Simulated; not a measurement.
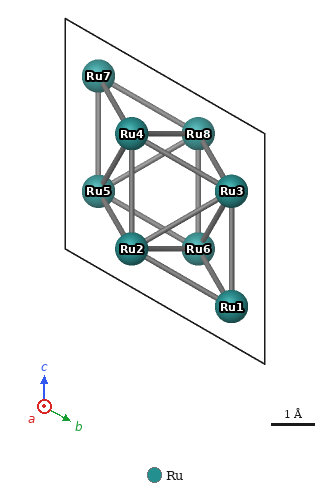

The structure as given in the input (ball-and-stick view of the cell of the calculation, along the a axis; atoms are numbered from 1 in the order of the input).

**Geometry relaxation of Ru**

System: Ru (P6₃/mmc, 8 atoms in the cell).
Method: DFT, PBE, plane waves, PAW, no spin polarisation.

The structure derives from a Materials Project entry. Figures and captions count atoms from 1; the log counts them from 0 in places.

Output:
```
Engine: dft, x86_64-unknown-linux-gnu
Pseudopotentials: kind: paw
Pseudopotential: Ru, paw, valence charge 16, recommended cutoff 420 eV (normal), Ru.paw
Functional definition: PBE
  parameter kappa = 0.804
  parameter beta = 0.06672455060314922
  exchange = pbe_x(kappa = kappa, mu = beta*pi^2/3)
  correlation = pbe_c(beta = beta)
Crystal: 8 atoms, lattice volume = 110.121 Å³
Basis set: ecut = 420 eV, 2133 PW (Γ), exchange–correlation on 60×80×80 points (8 copies of the dense FFT grid, shifted against one another)
Bands: 77, of which v1, the nominal top of the filled ones, is band 64 counted from 1 (63 counted from 0)
Symmetry: 96 space group operations
Space group: P63/mmc (ITA 194), of the structure as read, at distance tolerance 4.8e-5 Å
k-points: 35 of 288
Non-local potential: Ru, projectors of the file, l = 0: 3, l = 1: 2, l = 2: 2, l = 3: 1
PAW form: soft (Blöchl's): semilocal exchange-correlation on the pseudo side does not see the compensation charge
PAW one-centre angular grid: Ru, 590 points (default); XC on 64 Gauss nodes
Initial density: superposition of atomic densities (neutral atoms: chi_scale 0, normalization atom), corrected by the library's trained network
Initial wavefunctions: pseudopotential atomic-orbital guess
Functional: x = pbe(κ = 0.804, μ = 0.2195149727645171), c = pbe(β = 0.06672455060314922)
SCF iter   1: F=—  HF=-47029.550013 eV  |F-HF|=—  |Δ(HF+E_count)|=         —  Δρ=6.46e-3  dr2=9.28e-3  ethr=1.77e-3  ⟨swp⟩=5.2  Hψ=8497  notcnv=0
preconditioner: auto → Kerker (q_TF=auto, 2.798 Å⁻¹)  [metal: Δε(μ)=0.010 eV  Ē_g=4.832 eV  σ=0.100 eV  W_gap=0.05  n_scr=44 (ndim 8)  ℏωp=28.3 eV  f_vac=0.000  D(μ)=6.78/eV (n_scr^D=70)]
SCF iter   2: F=—  HF=-47029.561242 eV  |F-HF|=—  |Δ(HF+E_count)|=   1.12e-2  Δρ=3.76e-3  dr2=3.24e-3  ethr=7.25e-6  ⟨swp⟩=2.1  Hψ=4822  notcnv=0
SCF iter   3: F=—  HF=-47029.565630 eV  |F-HF|=—  |Δ(HF+E_count)|=   4.39e-3  Δρ=2.54e-4  dr2=2.68e-5  ethr=2.53e-6  ⟨swp⟩=2.0  Hψ=3576  notcnv=0
SCF iter   4: F=—  HF=-47029.565484 eV  |F-HF|=—  |Δ(HF+E_count)|=   1.46e-4  Δρ=5.28e-5  dr2=1.43e-6  ethr=2.10e-8  ⟨swp⟩=2.0  Hψ=4771  notcnv=0
SCF iter   5: F=—  HF=-47029.565484 eV  |F-HF|=—  |Δ(HF+E_count)|=   2.00e-7  Δρ=1.46e-5  dr2=1.52e-7  ethr=1.11e-9  ⟨swp⟩=2.3  Hψ=3615  notcnv=0
SCF iter   6: F=-47029.565484 eV  HF=-47029.565484 eV  |F-HF|=3.28e-9  |Δ(HF+E_count)|=   1.48e-8  Δρ=2.94e-6  dr2=8.23e-9  ethr=7.81e-11  ⟨swp⟩=7.3  Hψ=9215  notcnv=0
SCF 1 converged in 6 iterations: F = -47029.565484 eV  dr2 = 8.23e-9
  greatest PAW one-centre occupation: 0.998 electrons in one spin orbital (limit 2), on the Ru atom at site 7 (counted from 0), in its partial waves of l = 0
relax step   1: F+E_penalty+E_count = -47029.56548390 eV  Δ(F+E_penalty+E_count) = +0.000e0 eV  max|allowed force component| = 6.035e-18 eV/Å  Δτ_max = 0.0000 Å  P = -0.066 GPa  Ω = 110.121 Å³  (6 SCF iters, dr2 threshold 1.00e-7 eV, accepted)
Initial density: handed on by an earlier stage of this run
Initial wavefunctions: pseudopotential atomic-orbital guess (no wavefunctions were taken with the density)
iter 1 solved again at ethr=3.76e-8 eV; its pass at ethr=3.10e-3 eV (dr2=4.81e-5 eV) is discarded
SCF iter   1: F=—  HF=-47029.565626 eV  |F-HF|=—  |Δ(HF+E_count)|=         —  Δρ=2.87e-6  dr2=8.17e-9  ethr=3.76e-8  ⟨swp⟩=3.0  Hψ=16208  notcnv=0
preconditioner: auto → Kerker (q_TF=auto, 2.798 Å⁻¹)  [metal: Δε(μ)=0.004 eV  Ē_g=4.832 eV  σ=0.100 eV  W_gap=0.02  n_scr=44 (ndim 8)  ℏωp=28.3 eV  f_vac=0.000  D(μ)=6.81/eV (n_scr^D=70)]
SCF iter   2: F=—  HF=-47029.565484 eV  |F-HF|=—  |Δ(HF+E_count)|=   1.42e-4  Δρ=1.93e-6  dr2=3.67e-9  ethr=6.38e-12  ⟨swp⟩=3.0  Hψ=5656  notcnv=0
iter 3 did not close the SCF: its close was put off for the readings that it lacked (scf_convergence_deferred on its scf_iter line)
SCF iter   3: F=-47029.565484 eV  HF=-47029.565484 eV  |F-HF|=1.75e-10  |Δ(HF+E_count)|=  9.31e-10  Δρ=8.39e-7  dr2=3.97e-10  ethr=2.87e-12  ⟨swp⟩=2.0  Hψ=3822  notcnv=0
iter 4 did not close the SCF: its close was put off for the readings that it lacked (scf_convergence_deferred on its scf_iter line)
SCF iter   4: F=-47029.565484 eV  HF=-47029.565484 eV  |F-HF|=2.91e-11  |Δ(HF+E_count)|=  4.37e-11  Δρ=4.01e-7  dr2=9.03e-11  ethr=1.00e-12  ⟨swp⟩=1.0  Hψ=2695  notcnv=0
iter 5 did not close the SCF: its close was put off for the readings that it lacked (scf_convergence_deferred on its scf_iter line)
SCF iter   5: F=-47029.565484 eV  HF=-47029.565484 eV  |F-HF|=0.00e0  |Δ(HF+E_count)|=    0.00e0  Δρ=9.52e-8  dr2=5.49e-12  ethr=1.00e-12  ⟨swp⟩=1.0  Hψ=2695  notcnv=0
iter 6 did not close the SCF: its close was put off for the readings that it lacked (scf_convergence_deferred on its scf_iter line)
SCF iter   6: F=-47029.565484 eV  HF=-47029.565484 eV  |F-HF|=7.28e-12  |Δ(HF+E_count)|=  1.46e-11  Δρ=2.95e-8  dr2=3.28e-13  ethr=1.00e-12  ⟨swp⟩=1.0  Hψ=2695  notcnv=0
SCF iter   7: F=-47029.565484 eV  HF=-47029.565484 eV  |F-HF|=1.46e-11  |Δ(HF+E_count)|=  1.46e-11  Δρ=6.54e-9  dr2=1.16e-14  ethr=1.00e-12  ⟨swp⟩=2.0  Hψ=5806  notcnv=0
SCF 2 converged in 7 iterations: F = -47029.565484 eV  dr2 = 1.16e-14
relax step   2: F+E_penalty+E_count = -47029.56548390 eV  Δ(F+E_penalty+E_count) = -1.164e-9 eV  max|allowed force component| = 7.752e-18 eV/Å  Δτ_max = 0.0000 Å  P = -0.066 GPa  Ω = 110.121 Å³  stress off target by 1.27e-1 GPa  SCF on the basis re-selected at this cell (its energy is not comparable with the rows above)  (7 SCF iters)
```

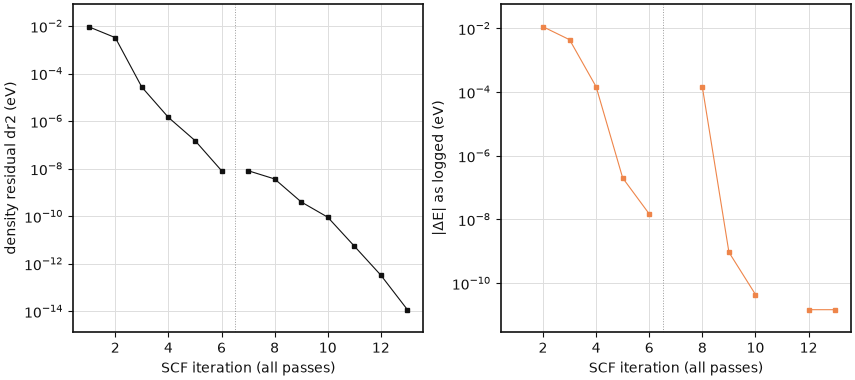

Convergence of the self-consistent field: density residual dr2 and size of the energy change against the SCF iteration. The dotted lines part the SCF passes of the relaxation: geometry steps, rejected trials and re-solves on a re-selected basis. The passes take 6 and 7 iterations.

```
basis re-selected at this cell: Δ(F+E_penalty+E_count) = -1.164e-9 eV, ΔP = +0.000 GPa vs the last step (what re-selecting the basis moved, of the pressure what is left beyond the Pulay correction that the steps carried, after the strain that the cell walked since its last selection, with what the two solves' SCF thresholds leave and, on support functions, any second-order correction that the steps lacked; it is no measure of the basis error at this ecutwfc). This SCF's stress stands 1.27e-1 GPa from its target on what of the cell is left free (relax.cell.stress_tol is 1.50e-1 GPa) and its largest allowed force component is 7.75e-18 eV/Å (relax.f_tol is 2.00e-2 eV/Å): within both
SCF converged after 7 iterations
Free energy (F): -47029.565484 eV
Harris-Foulkes:  -47029.565484 eV  (|F-HF|=1.46e-11)
Internal energy: -47029.531448 eV  (E = F + TS)
E sigma→0 (E₀):  -47029.548466 eV
Entropy (-TS):   -0.034036 eV (-4.254 meV/atom)
Fermi energy:    23.157353 eV
--- Per-component energies (eV) ---
  E_band       = -469.993773
  E_kinetic    = 4110.579493
  E_local      = -10176.321016  (includes V_loc(G=0)·N_el)
  E_nonlocal   = 2743.083801
  E_hartree    = 3269.115720
  E_xc         = -1524.039682
  E_vxc        = -1913.364207  (∫ρ·V_xc dr)
  E_paw        = -27685.118204  (= ΣΔE_a)
  E_vpaw       = -1772.201774  (= ΣTr[D̂ρ^β])
  E_aug_tail   = -0.001511  (compensation charges beyond the density's cutoff)
  E_ewald      = -17766.830050
  E_smearing   = -0.034036  (= −TS)
  E_closure    = -0.000000  (closes the sum)
  Σ components = -47029.565484   (vs F -47029.565484, Δ=0.00e0)
--- Forces (eV/Å), atoms counted from 1 ---
  atom   1  Ru    -0.00000000    -0.00000000    -0.00000000
  atom   2  Ru     0.00000000    -0.00000000    -0.00000000
  atom   3  Ru     0.00000000    -0.00000000    -0.00000000
  atom   4  Ru     0.00000000    -0.00000000    -0.00000000
  atom   5  Ru     0.00000000     0.00000000     0.00000000
  atom   6  Ru     0.00000000     0.00000000     0.00000000
  atom   7  Ru     0.00000000     0.00000000     0.00000000
  atom   8  Ru    -0.00000000     0.00000000     0.00000000
  max |Σ_I F_I| component: 1.16e-17 eV/Å
--- Stress (GPa, compression-positive) ---
       -0.035559      -0.000000      -0.000000
       -0.000000      -0.035559      -0.000000
       -0.000000      -0.000000      -0.126837
  P = ⅓ Tr σ = -0.0660 GPa (-0.660 kbar)
--- Band table (eV; the first three rows and the last of 35) ---
  k-point 0: bands = ["-49.9813", "-49.8168", "-49.8168", "-49.8168", "-49.7863", "-49.7529", "-49.7529", "-49.7529", "-20.4435", "-20.2653", "-20.2653", "-20.2653", "-20.0815", "-20.0815", "-20.0815", "-19.9815", "-19.9815", "-19.9815", "-19.7762", "-19.7762", "-19.7762", "-19.6248", "-19.6248", "-19.6248", "-19.5555", "-19.5555", "-19.5037", "-19.5037", "-19.5037", "-19.3907", "-19.3907", "-19.3434", "15.2248", "17.0310", "17.0948", "17.0948", "17.0948", "17.7310", "17.7310", "17.7310", "17.8422", "17.8422", "17.8422", "20.1620", "20.1620", "20.1620", "20.5795", "20.5795", "20.7727", "21.1009", "21.1009", "21.1009", "21.2497", "21.2497", "21.3515", "21.3515", "21.3515", "21.6429", "21.6429", "21.6429", "21.7531", "21.7531", "24.2881", "24.2881", "24.4260", "24.5071", "24.5071", "24.5071", "24.9182", "24.9182", "24.9182", "25.0081", "25.0081", "25.0081", "27.1153", "27.1153", "27.1153"]
  k-point 1: bands = ["-49.9718", "-49.8315", "-49.8170", "-49.8170", "-49.7826", "-49.7528", "-49.7528", "-49.7516", "-20.4209", "-20.2399", "-20.2399", "-20.2179", "-20.0592", "-20.0592", "-20.0379", "-20.0329", "-19.9824", "-19.9824", "-19.7973", "-19.7973", "-19.7623", "-19.6238", "-19.6238", "-19.6030", "-19.5855", "-19.5716", "-19.5335", "-19.5335", "-19.4955", "-19.4401", "-19.3972", "-19.3541", "15.4761", "17.2041", "17.2207", "17.3095", "17.3095", "17.7774", "17.7774", "17.8541", "17.9236", "18.0019", "18.0019", "20.1445", "20.1445", "20.1796", "20.2433", "20.7837", "20.9763", "20.9763", "20.9777", "21.0690", "21.0690", "21.0871", "21.1647", "21.1763", "21.4372", "21.4881", "21.4900", "21.6017", "21.6216", "21.6216", "22.8132", "24.1694", "24.3813", "24.4580", "24.4580", "24.5548", "24.6027", "24.6027", "24.9189", "24.9189", "24.9850", "25.5639", "26.2624", "26.8539", "26.8539"]
  k-point 2: bands = ["-49.9453", "-49.8660", "-49.8173", "-49.8173", "-49.7731", "-49.7535", "-49.7526", "-49.7526", "-20.3560", "-20.1734", "-20.1734", "-20.1417", "-20.0882", "-20.0234", "-20.0234", "-19.9842", "-19.9842", "-19.9171", "-19.8319", "-19.8319", "-19.7329", "-19.7239", "-19.6219", "-19.6219", "-19.6143", "-19.6079", "-19.6079", "-19.5725", "-19.5099", "-19.4734", "-19.4162", "-19.3861", "16.1647", "17.4294", "17.6619", "17.8039", "17.8784", "17.8784", "17.9035", "17.9035", "18.3772", "18.3772", "18.4903", "19.6914", "20.0809", "20.0809", "20.0894", "20.0894", "20.1751", "20.4773", "20.5341", "20.8778", "21.0307", "21.0307", "21.0892", "21.2422", "21.3487", "21.3729", "21.5724", "21.5724", "21.6857", "21.9753", "22.0251", "23.3038", "23.6648", "23.6648", "23.7214", "23.7890", "24.5781", "24.5781", "24.5815", "24.7401", "24.7401", "24.9104", "26.8025", "26.8025", "28.3255"]
  k-point 34: bands = ["-49.8224", "-49.8224", "-49.8224", "-49.8224", "-49.8224", "-49.8224", "-49.7723", "-49.7723", "-20.2151", "-20.2151", "-20.1054", "-20.1054", "-20.1054", "-20.1054", "-20.1054", "-20.1054", "-19.9633", "-19.9633", "-19.6700", "-19.6700", "-19.6700", "-19.6700", "-19.6700", "-19.6700", "-19.5583", "-19.5583", "-19.5583", "-19.5583", "-19.5583", "-19.5583", "-19.5345", "-19.5345", "18.1346", "18.1346", "18.1346", "18.1346", "18.1346", "18.1346", "18.5224", "18.5224", "19.0928", "19.0928", "19.5793", "19.5793", "19.5793", "19.5793", "19.5793", "19.5793", "20.0777", "20.0777", "20.0777", "20.0777", "20.0777", "20.0777", "20.4556", "20.4556", "21.7355", "21.7355", "21.7355", "21.7355", "21.7355", "21.7355", "21.9679", "21.9679", "24.1746", "24.1746", "24.1746", "24.1746", "24.1746", "24.1746", "24.3276", "24.3276", "25.2094", "25.2094", "25.2094", "25.2094", "25.2094"]
--- Relaxed structure (1 steps of the walk, 1 accepted, 1 SCFs on fresh bases) ---
  F+E_penalty+E_count = -47029.56548390 eV   max|allowed force component| = 7.752e-18 eV/Å   (the final SCF, on the basis selected at the relaxed cell)
  cell:  # Å, volume = 110.1209 Å³
    - [0.0, 0.0, -4.2967707664]
    - [5.439993479812408, -5.0000082339741784e-11, 0.0]
    - [-2.7199967399495053, -4.711172549914254, 0.0]
  atoms:
    - { symbol: Ru, position: [0.75, 0.8333333333333331, 0.16666666666666666] }
    - { symbol: Ru, position: [0.75, 0.3333333333333333, 0.16666666666666666] }
    - { symbol: Ru, position: [0.75, 0.8333333333333331, 0.6666666666666666] }
    - { symbol: Ru, position: [0.75, 0.3333333333333333, 0.6666666666666666] }
    - { symbol: Ru, position: [0.25, 0.16666666666666663, 0.33333333333333337] }
    - { symbol: Ru, position: [0.25, 0.6666666666666666, 0.33333333333333337] }
    - { symbol: Ru, position: [0.25, 0.16666666666666669, 0.8333333333333335] }
    - { symbol: Ru, position: [0.25, 0.6666666666666666, 0.8333333333333334] }
```

Trajectory as extended XYZ (Å, eV, eV/Å), 2 frames, from step=1 to step=2:
```
8
Lattice="0.0000 0.0000 -4.2968 5.4400 0.0000 0.0000 -2.7200 -4.7112 0.0000" Properties=species:S:1:pos:R:3:forces:R:3 step=1 energy=-47029.56548 pressure_GPa=-0.07
Ru    4.0800   -0.7852   -3.2226    0.0000   0.0000   0.0000
Ru    1.3600   -0.7852   -3.2226    0.0000   0.0000   0.0000
Ru    2.7200   -3.1408   -3.2226    0.0000   0.0000   0.0000
Ru    0.0000   -3.1408   -3.2226    0.0000   0.0000   0.0000
Ru    0.0000   -1.5704   -1.0742    0.0000   0.0000   0.0000
Ru    2.7200   -1.5704   -1.0742    0.0000   0.0000   0.0000
Ru   -1.3600   -3.9260   -1.0742    0.0000   0.0000   0.0000
Ru    1.3600   -3.9260   -1.0742    0.0000   0.0000   0.0000
8
Lattice="0.0000 0.0000 -4.2968 5.4400 0.0000 0.0000 -2.7200 -4.7112 0.0000" Properties=species:S:1:pos:R:3:forces:R:3 step=2 energy=-47029.56548 pressure_GPa=-0.07
Ru    4.0800   -0.7852   -3.2226    0.0000   0.0000   0.0000
Ru    1.3600   -0.7852   -3.2226    0.0000   0.0000   0.0000
Ru    2.7200   -3.1408   -3.2226    0.0000   0.0000   0.0000
Ru    0.0000   -3.1408   -3.2226    0.0000   0.0000   0.0000
Ru    0.0000   -1.5704   -1.0742    0.0000   0.0000   0.0000
Ru    2.7200   -1.5704   -1.0742    0.0000   0.0000   0.0000
Ru   -1.3600   -3.9260   -1.0742    0.0000   0.0000   0.0000
Ru    1.3600   -3.9260   -1.0742    0.0000   0.0000   0.0000
```

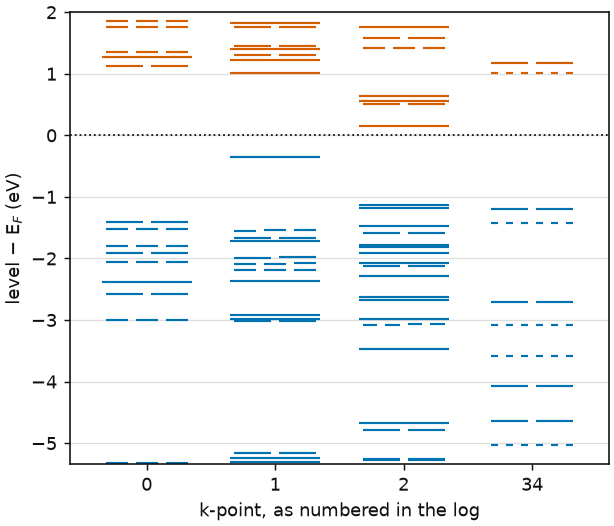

Kohn–Sham levels near the Fermi level (dotted) at the few k-points that the log prints; levels within 0.02 eV of each other stand side by side. The system is metallic on the full mesh.

The run was set up as follows.

Input file:
```yaml
crystal:
  lattice:
    - [0.0, 0.0, -4.2967707664]
    - [5.4399934798, -1.0e-10, 0.0]
    - [-2.7199967399, -4.7111725499, 0.0]
  atoms:
    - { symbol: Ru, position: [0.75, 0.8333333333, 0.1666666667] }
    - { symbol: Ru, position: [0.75, 0.3333333333, 0.1666666667] }
    - { symbol: Ru, position: [0.75, 0.8333333333, 0.6666666667] }
    - { symbol: Ru, position: [0.75, 0.3333333333, 0.6666666667] }
    - { symbol: Ru, position: [0.25, 0.1666666667, 0.3333333333] }
    - { symbol: Ru, position: [0.25, 0.6666666667, 0.3333333333] }
    - { symbol: Ru, position: [0.25, 0.1666666667, 0.8333333333] }
    - { symbol: Ru, position: [0.25, 0.6666666667, 0.8333333333] }
basis:
  ecutwfc: 420
kpoints:
  mp_grid: { grid: [8, 6, 6] }
hamiltonian:
  xc: pbe
scf:
  occupations: { method: gaussian, width: 0.1 }
output:
  forces: true
  eigenvalues: true
  stress: true
relax:
  adjacent_minimum: "off"
  f_tol: 0.02
  max_steps: 60
  cell: { stress_tol: 0.15 }
  max_displacement: 0.1
```

Launched with:
```bash
dft run input.yaml --threads 1 --pin off --max-ram 2560MiB --backend cpu --events-out ev --progress --plain --runs-dir out
```

Summary:

| quantity | value |
| --- | --- |
| outcome | converged |
| space group (tolerance 0.01 Å) | P6₃/mmc (194) |
| electrons treated | 128 |
| free energy | −47029.5655 eV |
| Fermi energy | 23.157 eV |
| gap on the k-point mesh | none (metallic) |
| pressure | −0.07 GPa |
| final volume | 110.12 Å³ |
| largest force (length of the vector) at the end | under 0.001 eV/Å |
| final cell | a = 4.297 Å, b = 5.440 Å, c = 5.440 Å, α = 120.00°, β = 90.00°, γ = 90.00° |
| hardware | 1 thread of Intel Xeon (Sapphire Rapids), 192 GiB of memory available, shared host |
| wall time | 31 s |
| peak memory | 0.54 GiB |

Settings noted for this run: relax.f_tol set to 0.02 (from 0.015); relax.max_displacement set to 0.1.
